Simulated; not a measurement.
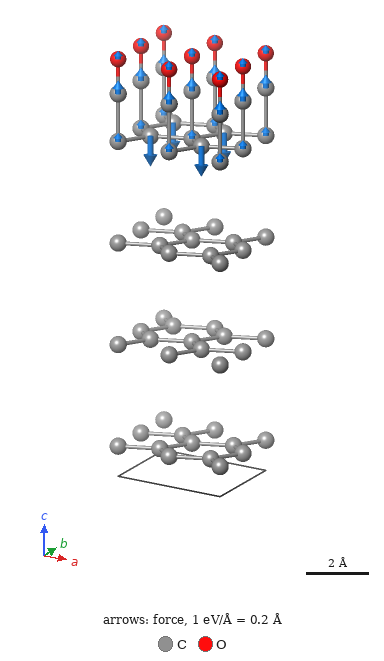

Starting geometry of a slab of composition C$_{9}$O (cut from the P6_3/mmc phase) with the computed forces as blue arrows. A ball-and-stick model of the 2 × 2 repeat of the cell, outlined in the plane, without the vacuum, seen slightly off an axis.

Case: CO put at a top C site. The slab is the (0 0 1) face of C with CO on it. 4 atoms are held fixed.

Level of theory: DFT PBE+D3(BJ), scalar-relativistic, plane waves, PAW. Set-up: plane-wave cutoff 420 eV; k-point mesh 12 × 12 × 1; occupations gaussian; smearing width 0.1 eV; no spin polarisation; dipole correction; atoms relaxed in a fixed cell; force threshold 0.03 eV/Å; at most 70 steps.

Question: What follows when this structure is relaxed?

Answer: It isn't relaxed: the largest force vector, on a C atom, is 5.07 eV/Å. The final displacements follow the starting forces only in part (cosine between the two patterns 0.44). The energy falls by 2.764 eV per cell of the calculation in 12 accepted moves (13 points after the start). Largest force component: 5.1 eV/Å at the start, 0.025 eV/Å at the end. The line search rejected the trial step at point 12 of the run, counted from 0. The largest moves, 1.82 Å, are those of C and O atoms. Largest moves by element: C 1.82 Å, O 1.80 Å. The cell doesn't change. Among the contacts that change: C–C 1.580 → 3.408 Å, C–C 2.126 → 3.692 Å, C–O 1.150 → 1.134 Å. Near contacts open, among them: C–C (1.58 → 3.41 Å). The run took 67 s on 2 threads of AMD EPYC 7R43 64-Core Processor (Zen 3) (shared host), peak memory 0.47 GiB.

Limits of the set-up: the periodic images lie only 2.5 Å apart, so the values are limited by the cell's size.
